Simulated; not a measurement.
```
CELL_PARAMETERS angstrom
0.00000 6.24554 -5.77039
5.40879 -3.12277 -5.77039
-5.40879 -3.12277 -5.77039
ATOMIC_POSITIONS crystal
Ta 0.33373 0.00006 0.66724
Hf 0.66634 0.66750 0.66729
Hf 0.33384 0.33261 0.33477
Hf 0.00126 0.33259 0.66730
Hf 0.66631 0.00000 0.33473
Hf 0.33383 0.66752 0.99984
Hf 0.00062 0.66682 0.33409
Hf 0.66703 0.33323 0.00051
Hf 0.00124 0.00000 0.99981
S 0.86226 0.19493 0.19574
S 0.19641 0.86268 0.19502
S 0.86228 0.52849 0.86221
S 0.52873 0.52851 0.19576
S 0.20286 0.19119 0.85846
S 0.86151 0.86266 0.52990
S 0.52497 0.86911 0.85843
S 0.19643 0.52780 0.52993
S 0.52499 0.19118 0.53635
S 0.14260 0.13100 0.47607
S 0.46475 0.80881 0.47609
S 0.13891 0.47158 0.13884
S 0.80535 0.47157 0.47238
S 0.47116 0.13744 0.13957
S 0.14261 0.80881 0.79824
S 0.80535 0.80509 0.13883
S 0.47119 0.47232 0.80469
S 0.80605 0.13743 0.80466
```

Spin-polarised.

Computed with an electronic-structure code, DFT PBE+D3(BJ), scalar-relativistic, plane waves, PAW.

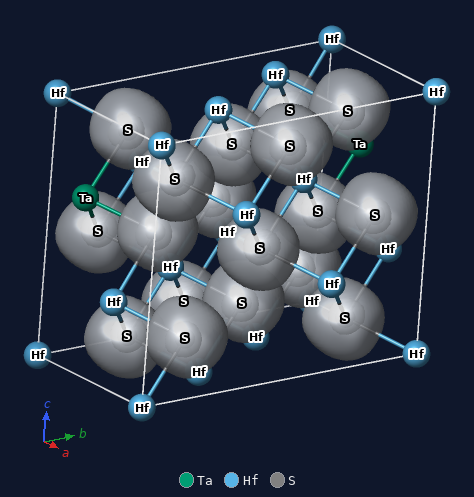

Hf₈TaS₁₈ (cell with a defect). Isosurface of the electron localisation function at 0.7 (grey), seen slightly off an axis. Only the valence region is drawn (cores and ρ < 0.01 e/Å³ removed). Sticks mark near contacts.

Where are the electrons localised?

Answer. At this value the surface marks out 18 regions wrapped around S (the valence shell of each), counted in one cell of 27 atoms. Any copies at cell faces, edges or corners count once. Along the contacts the grid gives the following. Ta–S (2.48 Å): the ELF peaks at about 0.85 in the valence shell of S, 0.8 Å from its nucleus, and is about 0.45 at the midpoint. Hf–S (2.54 Å): the ELF peaks at about 0.85 in the valence shell of S, 0.8 Å from its nucleus, and is about 0.40 at the midpoint.

The PBE+D3(BJ) relaxation behind this (27 atoms in its input) took 4.6 min on 4 threads of AMD EPYC 7R43 (Zen 3), with a peak memory of 2.7 GiB. The command was `dft run input.yaml --threads 4 --pin off --max-ram 10240MiB --backend cpu --events-out ev --progress --plain --runs-dir out`. The host was shared with other jobs. The program was a development build.
